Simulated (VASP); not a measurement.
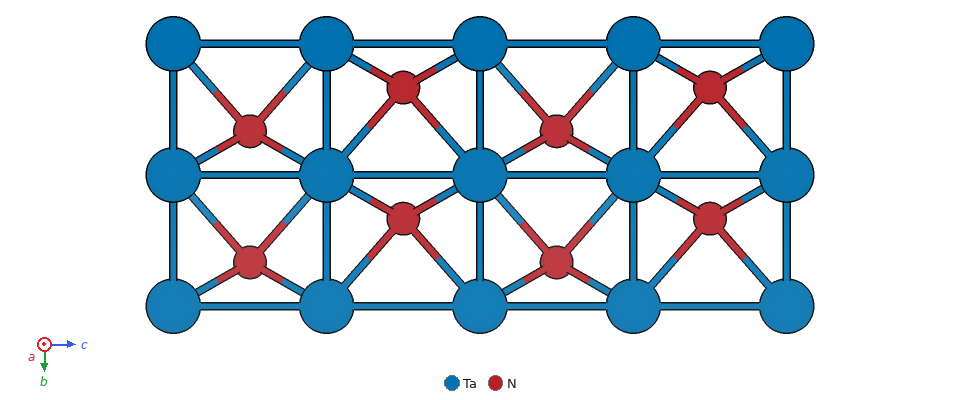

Projection along an edge of the hexagonal mesh, stacking direction c to the right. Every atom sits on one of the three columns of the mesh; call them A, B, C in the order in which they first turn up. The sequence starts with the first layer at or above the cell's origin.

System TaN; source of the atomic positions: a cell listed in the Materials Project, as set up for an electronic-structure calculation.

Question: Read off the stacking sequence over one period.

Answer: Ta(A) – N(B) – Ta(A) – N(C) (four layers in 5.92 Å).

Question: How are the N layers alone stacked?

Answer: N layers alone: BC, the hexagonal close-packed type.

Question: Which positions between or in the N layers do the other atoms fill?

Answer: Ta: two octahedral sites in each hexagonal cell.

Heights of the layers:

```csv
layer,atoms (column),height (Å),to next (Å)
1,Ta(A),0.00,1.48
2,N(B),1.48,1.48
3,Ta(A),2.96,1.48
4,N(C),4.44,1.48
```

The PBE single point behind this (4 atoms in its input) needed 42 s of wall time on one MPI rank of Intel Xeon Platinum 8488C (Sapphire Rapids). Command: `mpirun -np 1 vasp_std > vasp.out`. The host was shared, so the time is rough.
